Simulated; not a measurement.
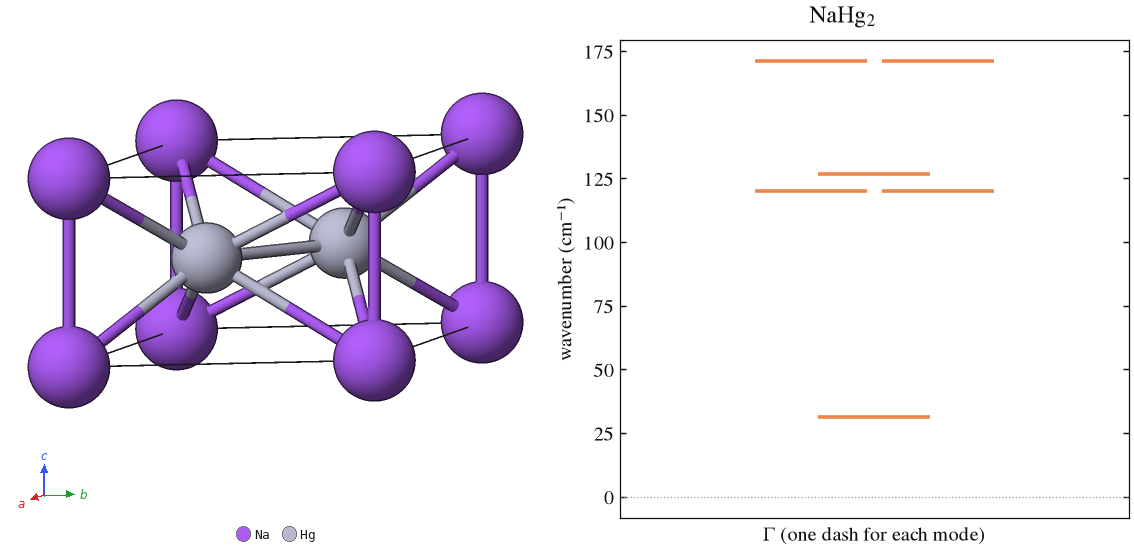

**Figure.** Zone-centre optical phonon frequencies (the three acoustic modes are left out) for NaHg₂, space group P6/mmm (No. 191). The conventional cell is drawn beside the plot.

No frequency is imaginary, so the structure is stable to these displacements (zone-boundary modes weren't tested here). The highest mode lies at 171.0 cm⁻¹. The optical modes lie at 31.3, 120.2 (×2), 126.7, 171.0 (×2) cm⁻¹.

Method: harmonic phonon frequencies at the zone centre with atoms at rest in the given cell, without the long-range term of polar modes, the three translations left out, imaginary frequencies are negative; plane waves with PAW datasets, Γ-centred k mesh. Level: PBEsol, no spin polarisation.

- wave cutoff: 420 eV
- k mesh: 12×12×14
- occupations: Fermi–Dirac
- smearing width: 0.15 eV
- pressure: 6 GPa
- phonon method: linear response

The given structure:
```
CELL_PARAMETERS angstrom
4.88124 0.00000 0.00000
-2.44062 4.22728 0.00000
0.00000 0.00000 2.99314
ATOMIC_POSITIONS crystal
Na 0.00000 0.00000 0.00000
Hg 0.33333 0.66667 0.50000
Hg 0.66667 0.33333 0.50000
```

Caveats: metal sensitive to the k mesh.

Cost: a run of the PBEsol phonon calculation behind this took 4.9 min on one thread of Arm Neoverse V1, with a peak memory of 1.6 GiB. Command: `dft run input.yaml --threads 1 --pin off --max-ram 3072MiB --backend cpu --events-out ev --progress --plain --runs-dir out`. The host was shared, and the program was a development build.
